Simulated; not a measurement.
System: C, space group Fd-3m (No. 227).

The given structure:
```yaml
crystal:
  lattice:
    - [0.00000, 1.77690, 1.77690]
    - [1.77690, 0.00000, 1.77690]
    - [1.77690, 1.77690, 0.00000]
  atoms:
    - { symbol: C, position: [0.50000, 0.50000, 0.50000] }
    - { symbol: C, position: [0.75000, 0.75000, 0.75000] }
```

Method: deformation of a crystal at fixed volume, lengths along the axis scaled against those across it, fractional coordinates fixed, by plane-wave density functional theory with PAW datasets, free energies less that of the undisturbed cell; scalar-relativistic. Level: PBEsol, no spin polarisation.

| setting | value |
| --- | --- |
| wave cutoff | 420 eV |
| k mesh | 12×12×12 |
| occupations | Gaussian |
| smearing width | 0.05 eV |
| k shift | (0, 0, 0) (mesh steps) |
| start | relaxed |
| path | tetragonal |
| axis direction | (0, 0, 1) (Cartesian unit vector) |

Describe the result: the energy change against relative axial ratio. The relative axial ratio takes the values 0.650, 0.707, 0.780, 0.850, 0.920, 0.960, 1.000, 1.050, 1.100, 1.200, 1.300, 1.414, 1.500.

The energy change is 1318 meV/atom at relative axial ratio 0.650 and 2112 meV/atom at 1.500; the lowest computed point is at relative axial ratio 1.000 (0 meV/atom), and no other minimum shows.

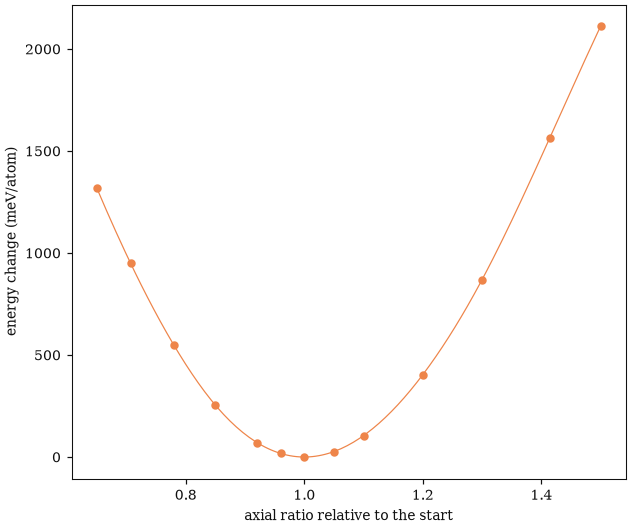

Caveats: gap closes along the scan on a mesh chosen for the insulator.

Run times: 13 of the runs behind this (PBEsol single point; inputs of 2 atoms) needed 0.99 to 2 s of wall time each (median 1.5 s), on one thread (processor not recorded). The program was a development build.
